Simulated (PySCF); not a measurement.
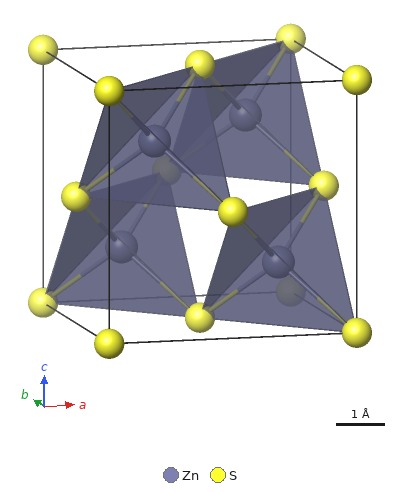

**Figure 1.** The input geometry (polyhedral view of the cell 4 times as large as that of the calculation, set on its symmetry axes, seen slightly off an axis; polyhedra are completed across the faces of the cell).

## Charges calculation, with input and output: ZnS

ZnS (F-43m, 2 atoms in the cell), computed with Kohn-Sham DFT of a periodic cell in Gaussian orbitals, PBE, pob-tzvp-rev2 (all-electron), no spin polarisation (PySCF 2.14.0).

The structure derives from an entry of the Crystallography Open Database.

## Input
```python
import json
import numpy as np
from pyscf.pbc import gto, scf, dft, df
from pyscf.pbc.tools import pyscf_ase
import spglib
from ase import Atoms
from ase.io import read

conv = read('ZnS.cif')
a, x, z = spglib.find_primitive((conv.cell[:], conv.get_scaled_positions(), conv.numbers), symprec=1e-4)
atoms = Atoms(z, cell=a, scaled_positions=x, pbc=True)
cell = pyscf_ase.cell_from_ase(atoms)
cell.basis = 'pob-tzvp-rev2'
cell.exp_to_discard = 0.1
cell.precision = 1e-08
cell.max_memory = 5040  # MB
cell.verbose = 4
cell.build()

res = {}
kpts = cell.make_kpts([2, 2, 2])
mf = dft.KRKS(cell, kpts, xc='pbe')
mf = mf.density_fit()
mf.with_df._cderi = 'cderi.h5'  # three-centre integrals saved by an earlier run on this cell, basis and mesh
mf.conv_tol = 1e-07
mf.max_cycle = 60

mf.kernel()
res.update(converged=bool(mf.converged), e_tot=mf.e_tot, nelec=cell.nelectron, nao=cell.nao, mesh=list(map(int, cell.mesh)), a=cell.lattice_vectors().tolist(), coords=cell.atom_coords().tolist(),
           mo_energy=[np.real(x).tolist() for x in mf.mo_energy], mo_occ=[np.real(x).tolist() for x in mf.mo_occ])
res.update(kpts=cell.get_scaled_kpts(kpts).tolist())
res['parts'] = {k: float(np.real(v)) for k, v in mf.scf_summary.items() if np.isscalar(v)}
json.dump(res, open('results.json', 'w'))
if not mf.converged:
    raise SystemExit('SCF not converged')

print('levels (eV)')
for i, kp in enumerate(res['kpts'][:40]):
    print('k %7.4f %7.4f %7.4f  ' % tuple(kp), ' '.join('%.3f' % (x * 27.211386) for x in res['mo_energy'][i][:28]))

# Mulliken populations
dm, s = np.asarray(mf.make_rdm1()), np.asarray(mf.get_ovlp())
sites = cell.aoslice_by_atom()[:, 2:]
tot = np.einsum('kij,kji->i', dm, s).real / len(kpts)
res['mulliken'] = [cell.atom_charge(i) - tot[a0:a1].sum() for i, (a0, a1) in enumerate(sites)]
print('Mulliken charges', np.round(res['mulliken'], 5))
res['meta_lowdin'] = mf.mulliken_meta()[1].tolist()
res['done'] = True
json.dump(res, open('results.json', 'w'))
```

## File ZnS.cif
```
data_ZnS
_cell_length_a 5.40400000
_cell_length_b 5.40400000
_cell_length_c 5.40400000
_cell_angle_alpha 90.00000000
_cell_angle_beta 90.00000000
_cell_angle_gamma 90.00000000
_space_group_name_H-M_alt 'F-43m'
_space_group_name_Hall 'F -4 2 3'
_space_group_IT_number 216
loop_
_space_group_symop_operation_xyz
'x,y,z'
'y,-x,-z'
'-x,-y,z'
'-y,x,-z'
'x,-y,-z'
'y,x,z'
'-x,y,-z'
'-y,-x,z'
'z,x,y'
'-z,y,-x'
'z,-x,-y'
'-z,-y,x'
'-z,x,-y'
'z,y,x'
'-z,-x,y'
'z,-y,-x'
'y,z,x'
'-x,-z,y'
'-y,z,-x'
'x,-z,-y'
'-y,-z,x'
'x,z,y'
'y,-z,-x'
'-x,z,-y'
'x,y+1/2,z+1/2'
'y,-x+1/2,-z+1/2'
'-x,-y+1/2,z+1/2'
'-y,x+1/2,-z+1/2'
'x,-y+1/2,-z+1/2'
'y,x+1/2,z+1/2'
'-x,y+1/2,-z+1/2'
'-y,-x+1/2,z+1/2'
'z,x+1/2,y+1/2'
'-z,y+1/2,-x+1/2'
'z,-x+1/2,-y+1/2'
'-z,-y+1/2,x+1/2'
'-z,x+1/2,-y+1/2'
'z,y+1/2,x+1/2'
'-z,-x+1/2,y+1/2'
'z,-y+1/2,-x+1/2'
'y,z+1/2,x+1/2'
'-x,-z+1/2,y+1/2'
'-y,z+1/2,-x+1/2'
'x,-z+1/2,-y+1/2'
'-y,-z+1/2,x+1/2'
'x,z+1/2,y+1/2'
'y,-z+1/2,-x+1/2'
'-x,z+1/2,-y+1/2'
'x+1/2,y,z+1/2'
'y+1/2,-x,-z+1/2'
'-x+1/2,-y,z+1/2'
'-y+1/2,x,-z+1/2'
'x+1/2,-y,-z+1/2'
'y+1/2,x,z+1/2'
'-x+1/2,y,-z+1/2'
'-y+1/2,-x,z+1/2'
'z+1/2,x,y+1/2'
'-z+1/2,y,-x+1/2'
'z+1/2,-x,-y+1/2'
'-z+1/2,-y,x+1/2'
'-z+1/2,x,-y+1/2'
'z+1/2,y,x+1/2'
'-z+1/2,-x,y+1/2'
'z+1/2,-y,-x+1/2'
'y+1/2,z,x+1/2'
'-x+1/2,-z,y+1/2'
'-y+1/2,z,-x+1/2'
'x+1/2,-z,-y+1/2'
'-y+1/2,-z,x+1/2'
'x+1/2,z,y+1/2'
'y+1/2,-z,-x+1/2'
'-x+1/2,z,-y+1/2'
'x+1/2,y+1/2,z'
'y+1/2,-x+1/2,-z'
'-x+1/2,-y+1/2,z'
'-y+1/2,x+1/2,-z'
'x+1/2,-y+1/2,-z'
'y+1/2,x+1/2,z'
'-x+1/2,y+1/2,-z'
'-y+1/2,-x+1/2,z'
'z+1/2,x+1/2,y'
'-z+1/2,y+1/2,-x'
'z+1/2,-x+1/2,-y'
'-z+1/2,-y+1/2,x'
'-z+1/2,x+1/2,-y'
'z+1/2,y+1/2,x'
'-z+1/2,-x+1/2,y'
'z+1/2,-y+1/2,-x'
'y+1/2,z+1/2,x'
'-x+1/2,-z+1/2,y'
'-y+1/2,z+1/2,-x'
'x+1/2,-z+1/2,-y'
'-y+1/2,-z+1/2,x'
'x+1/2,z+1/2,y'
'y+1/2,-z+1/2,-x'
'-x+1/2,z+1/2,-y'
loop_
_atom_site_label
_atom_site_type_symbol
_atom_site_symmetry_multiplicity
_atom_site_Wyckoff_symbol
_atom_site_fract_x
_atom_site_fract_y
_atom_site_fract_z
_atom_site_occupancy
Zn1 Zn 4 c 0.2500000000 0.2500000000 0.2500000000 1
S1 S 4 a 0.0000000000 0.0000000000 0.0000000000 1
```

Run as:
```bash
OMP_NUM_THREADS=4 python -u run.py > log
```

## Output
```
Discarded 0 diffused primitive functions, 0 contracted functions

PySCF version 2.14.0

[INPUT] verbose = 4
[INPUT] num. atoms = 2
[INPUT] num. electrons = 46
[INPUT] charge = 0
[INPUT] spin (= nelec alpha-beta = 2S) = 0
[INPUT] symmetry False subgroup None
[INPUT] Mole.unit = angstrom
[INPUT] Symbol           X                Y                Z      unit          X                Y                Z       unit  Magmom
[INPUT]  1 Zn     1.351000000000   1.351000000000   1.351000000000 AA    2.553019994287   2.553019994287   2.553019994287 Bohr   0.0
[INPUT]  2 S      0.000000000000   0.000000000000   0.000000000000 AA    0.000000000000   0.000000000000   0.000000000000 Bohr   0.0

nuclear repulsion = -297.195042659503
number of shells = 23
number of NR pGTOs = 125
number of NR cGTOs = 57
basis = pob-tzvp-rev2
ecp = {}
lattice vectors  a1 [0.000000000, 5.106039989, 5.106039989]
                 a2 [5.106039989, 0.000000000, 5.106039989]
                 a3 [5.106039989, 5.106039989, 0.000000000]
dimension = 3
low_dim_ft_type = None
Cell volume = 266.246
exp_to_discard = 0.1
rcut = 21.10297247177899 (nimgs = [4 4 4])
precision = 1e-08
pseudo = None
ke_cutoff = 21319591.76445095
    = [15011 15011 15011] mesh (3382430446331 PWs)

******** <class 'pyscf.pbc.dft.krks.KRKS'> ********
method = KRKS
initial guess = minao
damping factor = 0
level_shift factor = 0
DIIS = <class 'pyscf.scf.diis.CDIIS'>
diis_start_cycle = 1
diis_space = 8
diis_damp = 0
SCF conv_tol = 1e-07
SCF conv_tol_grad = None
SCF max_cycles = 60
direct_scf = True
direct_scf_tol = 1e-13

******** PBC SCF flags ********
N kpts = 8
Exchange divergence treatment (exxdiv) = ewald
    madelung (= occupied orbital energy shift) = 0.22448228394082273
    Total energy shift due to Ewald probe charge = -1/2 * Nelec*madelung = -5.16309253064
DF object = <pyscf.pbc.df.df.GDF object>
XC functionals = pbe
small_rho_cutoff = 0
radial grids:
    Treutler-Ahlrichs [JCP 102, 346 (1995); DOI:10.1063/1.469408] (M4) radial grids

becke partition: Becke, JCP 88, 2547 (1988); DOI:10.1063/1.454033
pruning grids: <function nwchem_prune>
grids dens level: 3
symmetrized grids: False
atomic radii adjust function: <function treutler_atomic_radii_adjust>
Set gradient conv threshold to 0.000316228

******** <class 'pyscf.pbc.df.rsdf_builder._RSNucBuilder'> ********
mesh = [15 15 15] (3375 PWs)
ke_cutoff = 18.549294738923205
omega = 0.5261053449355035
exclude_d_aux = False
exclude_dd_block = True
j2c_eig_always = False
has_long_range = True
tot grids = 38896
cell vol = 266.245717  sum(weights) = 266.771256
nelec by numeric integration = 46.001415703062946
init E= -2179.09229609998
  HOMO = 0.297653371111  LUMO = 0.3755778845  gap/eV = 2.12043
nelec by numeric integration = 46.000876488553935
cycle= 1 E= -2176.9549499024  delta_E= 2.14  |g|= 4.13  |ddm|= 17.3
  HOMO = 0.306103560688  LUMO = 0.365716204231  gap/eV = 1.62214
nelec by numeric integration = 46.0007564523778
cycle= 2 E= -2176.42602317192  delta_E= 0.529  |g|= 8.92  |ddm|= 4.39
  HOMO = 0.288225095959  LUMO = 0.377469538479  gap/eV = 2.42846
nelec by numeric integration = 46.000829999328374
cycle= 3 E= -2177.12763084182  delta_E= -0.702  |g|= 0.51  |ddm|=  2.4
  HOMO = 0.282672206533  LUMO = 0.378665422652  gap/eV = 2.61211
nelec by numeric integration = 46.00083553972907
cycle= 4 E= -2177.13140129352  delta_E= -0.00377  |g|= 0.102  |ddm|= 0.382
  HOMO = 0.28571539189  LUMO = 0.379714762415  gap/eV = 2.55785
nelec by numeric integration = 46.000841699838716
cycle= 5 E= -2177.13164709444  delta_E= -0.000246  |g|= 0.0224  |ddm|= 0.106
  HOMO = 0.285094189177  LUMO = 0.379362333789  gap/eV = 2.56517
nelec by numeric integration = 46.000839926821214
cycle= 6 E= -2177.13165315773  delta_E= -6.06e-06  |g|= 0.000601  |ddm|= 0.0158
  HOMO = 0.285077074851  LUMO = 0.379353572385  gap/eV = 2.56539
nelec by numeric integration = 46.000839881939925
cycle= 7 E= -2177.13165316184  delta_E= -4.11e-09  |g|= 4.79e-05  |ddm|= 0.000412
  HOMO = 0.285080900098  LUMO = 0.379355591257  gap/eV = 2.56535
```

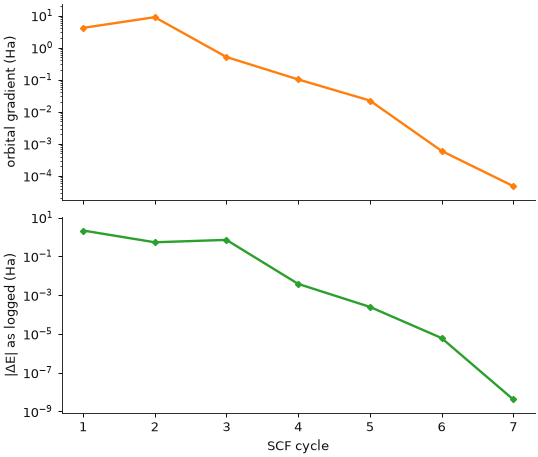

**Figure 2.** Convergence of the self-consistent field: orbital gradient and size of the energy change against the SCF cycle. The residual comes down, with one marked jump up, by a factor of about 2, at step 2.

```
nelec by numeric integration = 46.00083989328587
Extra cycle  E= -2177.1316531618  delta_E= 3.96e-11  |g|= 9.15e-05  |ddm|= 9.14e-05
converged SCF energy = -2177.1316531618
levels (eV)
k  0.0000  0.0000  0.0000   -9395.518 -2381.007 -1121.185 -987.059 -987.059 -987.059 -195.878 -141.677 -141.677 -141.677 -112.955 -70.104 -70.104 -70.104 -5.391 1.004 1.004 1.004 1.470 1.470 7.757 7.757 7.757 10.323 16.466 16.466 16.466 26.061
k  0.0000  0.0000  0.5000   -9395.518 -2381.007 -1121.186 -987.059 -987.059 -987.059 -195.878 -141.677 -141.677 -141.677 -112.955 -70.148 -70.109 -70.109 -4.448 1.119 1.119 1.496 1.496 1.683 2.413 6.888 6.888 11.653 18.305 18.433 18.433 26.244
k -0.0000  0.5000  0.0000   -9395.518 -2381.007 -1121.186 -987.059 -987.059 -987.059 -195.878 -141.677 -141.677 -141.677 -112.955 -70.148 -70.109 -70.109 -4.448 1.119 1.119 1.496 1.496 1.683 2.413 6.888 6.888 11.653 18.305 18.433 18.433 26.244
k  0.0000  0.5000  0.5000   -9395.518 -2381.007 -1121.186 -987.059 -987.059 -987.059 -195.878 -141.677 -141.677 -141.677 -112.955 -70.136 -70.136 -70.133 -4.133 1.025 1.338 1.338 1.525 1.745 3.109 5.482 5.482 12.682 16.603 19.933 20.999 20.999
k  0.5000 -0.0000 -0.0000   -9395.518 -2381.007 -1121.186 -987.059 -987.059 -987.059 -195.878 -141.677 -141.677 -141.677 -112.955 -70.148 -70.109 -70.109 -4.448 1.119 1.119 1.496 1.496 1.683 2.413 6.888 6.888 11.653 18.305 18.433 18.433 26.244
k  0.5000  0.0000  0.5000   -9395.518 -2381.007 -1121.186 -987.059 -987.059 -987.059 -195.878 -141.677 -141.677 -141.677 -112.955 -70.136 -70.136 -70.133 -4.133 1.025 1.338 1.338 1.525 1.745 3.109 5.482 5.482 12.682 16.603 19.933 20.999 20.999
k  0.5000  0.5000  0.0000   -9395.518 -2381.007 -1121.186 -987.059 -987.059 -987.059 -195.878 -141.677 -141.677 -141.677 -112.955 -70.136 -70.136 -70.133 -4.133 1.025 1.338 1.338 1.525 1.745 3.109 5.482 5.482 12.682 16.603 19.933 20.999 20.999
k  0.5000  0.5000  0.5000   -9395.518 -2381.007 -1121.186 -987.059 -987.059 -987.059 -195.878 -141.677 -141.677 -141.677 -112.955 -70.148 -70.109 -70.109 -4.448 1.119 1.119 1.496 1.496 1.683 2.413 6.888 6.888 11.653 18.305 18.433 18.433 26.244
Mulliken charges [ 0.90431 -0.90431]
 ** Mulliken pop on meta-lowdin orthogonal AOs **
 ** Mulliken pop  **
pop of  0 Zn 1s           1.99998
pop of  0 Zn 2s           1.99968
pop of  0 Zn 3s           1.99919
pop of  0 Zn 4s           0.69373
pop of  0 Zn 5s           0.00947
pop of  0 Zn 6s           0.00084
pop of  0 Zn 2px          1.99995
pop of  0 Zn 2py          1.99995
pop of  0 Zn 2pz          1.99995
pop of  0 Zn 3px          1.99920
pop of  0 Zn 3py          1.99920
pop of  0 Zn 3pz          1.99920
pop of  0 Zn 4px          0.02215
pop of  0 Zn 4py          0.02215
pop of  0 Zn 4pz          0.02215
pop of  0 Zn 5px          0.01274
pop of  0 Zn 5py          0.01274
pop of  0 Zn 5pz          0.01274
pop of  0 Zn 3dxy         1.99392
pop of  0 Zn 3dyz         1.99392
pop of  0 Zn 3dz^2        1.99256
pop of  0 Zn 3dxz         1.99392
pop of  0 Zn 3dx2-y2      1.99256
pop of  0 Zn 4dxy         0.00180
pop of  0 Zn 4dyz         0.00180
pop of  0 Zn 4dz^2        0.00116
pop of  0 Zn 4dxz         0.00180
pop of  0 Zn 4dx2-y2      0.00116
pop of  0 Zn 5dxy         0.00249
pop of  0 Zn 5dyz         0.00249
pop of  0 Zn 5dz^2        0.00225
pop of  0 Zn 5dxz         0.00249
pop of  0 Zn 5dx2-y2      0.00225
pop of  0 Zn 4f-3         0.00000
pop of  0 Zn 4f-2         0.00000
pop of  0 Zn 4f-1         0.00000
pop of  0 Zn 4f+0         0.00000
pop of  0 Zn 4f+1         0.00000
pop of  0 Zn 4f+2         0.00000
pop of  0 Zn 4f+3         0.00000
pop of  1 S 1s            1.99998
pop of  1 S 2s            1.99957
pop of  1 S 3s            1.81984
pop of  1 S 4s            0.00425
pop of  1 S 5s            0.00030
pop of  1 S 2px           1.99974
pop of  1 S 2py           1.99974
pop of  1 S 2pz           1.99974
pop of  1 S 3px           1.78694
pop of  1 S 3py           1.78694
pop of  1 S 3pz           1.78694
pop of  1 S 4px           0.00576
pop of  1 S 4py           0.00576
pop of  1 S 4pz           0.00576
pop of  1 S 5px           0.00239
pop of  1 S 5py           0.00239
pop of  1 S 5pz           0.00239
 ** Mulliken atomic charges  **
charge of    0Zn =      1.20844
charge of    1S =     -1.20844
```

## Results in brief

```tsv
quantity	value
outcome	converged
space group (tolerance 0.01 Å)	F-43m (216)
electrons in bands	46
free energy	−59242.7703 eV
total energy	−59242.7703 eV
Fermi energy	7.757 eV
gap on the k-point mesh	2.57 eV
hardware	4 threads of Intel Xeon @ 2.50GHz (Skylake/Cascade Lake), 189 GiB of memory available, shared host
wall time	63 s (CPU time 88 s)
peak memory	1.4 GiB
```

## Remarks

Points of doubt noted for this run: coarse mesh. The k-point mesh may be coarse for a cell of this size, so the results may not be converged.
